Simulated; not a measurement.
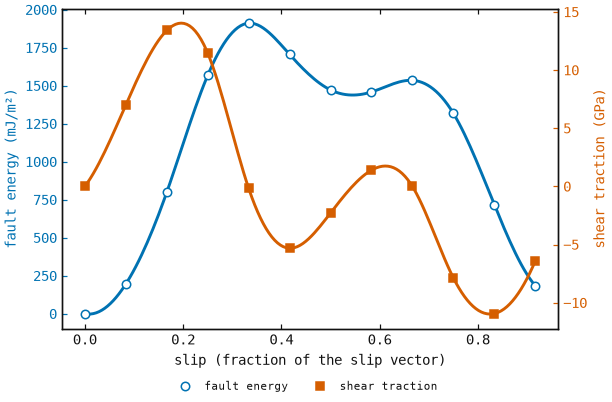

The plot gives the computed fault energy and shear traction against slip for Ge, space group Fd-3m (No. 227).

Structure:
```yaml
crystal:
  lattice:
    - [2.83750, -2.83750, 0.00000]
    - [2.83750, 0.00000, -2.83750]
    - [5.67501, 5.67501, 5.67501]
  atoms:
    - { symbol: Ge, position: [0.66667, 0.66667, 0.54163] }
    - { symbol: Ge, position: [0.00000, 0.00000, 0.20830] }
    - { symbol: Ge, position: [0.33333, 0.33333, 0.87497] }
    - { symbol: Ge, position: [0.66667, 0.66667, 0.79163] }
    - { symbol: Ge, position: [0.00000, 0.00000, 0.45830] }
    - { symbol: Ge, position: [0.33333, 0.33333, 0.12497] }
```

How it was computed, with an electronic-structure code: rigid slide of a crystal across a plane by tilting cell vector c, one fault a cell, unrelaxed, by plane-wave density functional theory with PAW datasets, free energies less that of the undisturbed cell; scalar-relativistic. Level: r2SCAN, no spin polarisation.

```tsv
setting	value
wave cutoff	500 eV
k mesh	10×10×4
occupations	Gaussian
smearing width	0.03 eV
k shift	(0, 0, 0) (mesh steps)
start	relaxed
height of the cut	0 (fraction of cell vector c)
slip vector	(1, 1) (multiples of cell vectors a and b)
```

Question: How high is the barrier to slip, and is there a metastable fault?

Answer: The highest fault energy among the points, a lower bound to the barrier to rigid slip along this vector, is 1910 mJ/m² at slip 0.333; a local minimum of 1460 mJ/m² at slip 0.583 lies on this line, which needn't make it a metastable fault.

Question: Read off the course of the shear traction.

Answer: It goes from 0.00 GPa at slip 0.0000 to −6.42 GPa at 0.9167, not monotonically, with a high of 13.40 GPa at 0.1667 and a low of −10.94 GPa at 0.8333.

Question: What does the calculation give for the spacing at cut?

Answer: 2.46 Å.

Limits of the calculation: gap closes along the scan on a mesh chosen for the insulator; narrow smearing for a metal.

Run times: 12 of the runs behind this (r2SCAN single point; inputs of 6 atoms) needed 26 to 87 s of wall time each (median 59 s), on 2 threads of Arm Neoverse V1. Launch command: `dft run input.yaml --threads 2 --pin off --max-ram 5120MiB --backend cpu --events-out ev --progress --plain --runs-dir out`. The hosts were shared with other jobs. The program was a development build.
